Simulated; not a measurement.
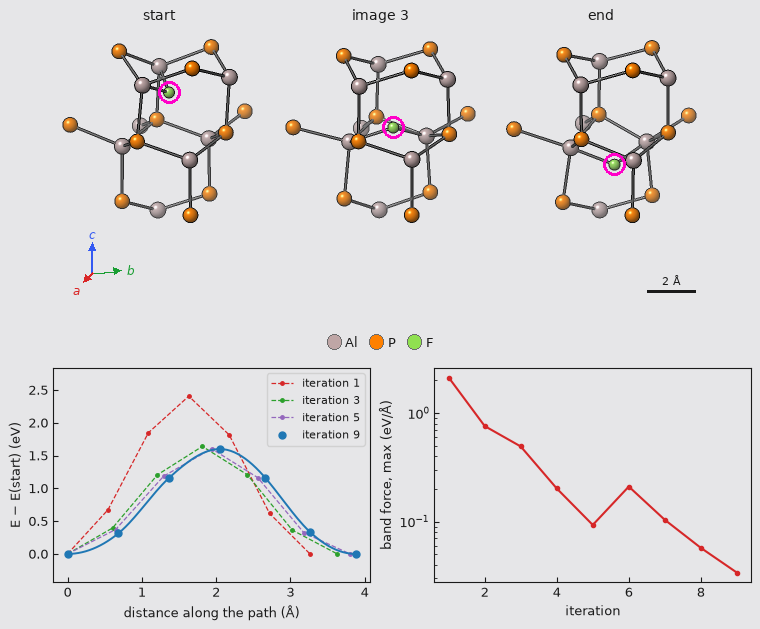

A search for the minimum-energy path of a defect cell of composition Al16P16F (cell charge −1) (33 atoms in the cell) by the nudged elastic band. Images are numbered from 0 (start) to 6 (end). The plot follows the band through its iterations. Style: ball-and-stick. Shown: the atoms within 4.6 Å of the middle of the path, slightly off an axis. The moving atom is ringed, with any periodic copies. Bonds to atoms that aren't drawn are left out.

Level of theory: DFT PBEsol, scalar-relativistic, plane waves, PAW. Set-up: plane-wave cutoff 420 eV; k-point mesh 2 × 2 × 2; Gaussian smearing 0.02 eV; 5 movable images; climbing image.

### How did the profile develop, and is the result final?

The run is converged, with reservations. The band converged in 9 iterations. The largest component of the band force went from 2.1 to 0.034 eV/Å. The climbing image converged on the top of the path. Its curvatures weren't checked. The first iteration put the highest image at 2.41 eV. The barrier is about 1.60 eV in both directions, with image 3 at the top; the ends have the same energy.

Limits of the set-up: the periodic images lie only 7.7 Å apart, so the values are limited by the cell's size; the cell is charged, on a uniform background, and energies carry no finite-size correction.

The run took 4.7 min on 4 threads of Intel(R) Xeon(R) Platinum 8488C (Sapphire Rapids), on a shared host, peak memory 3.1 GiB.
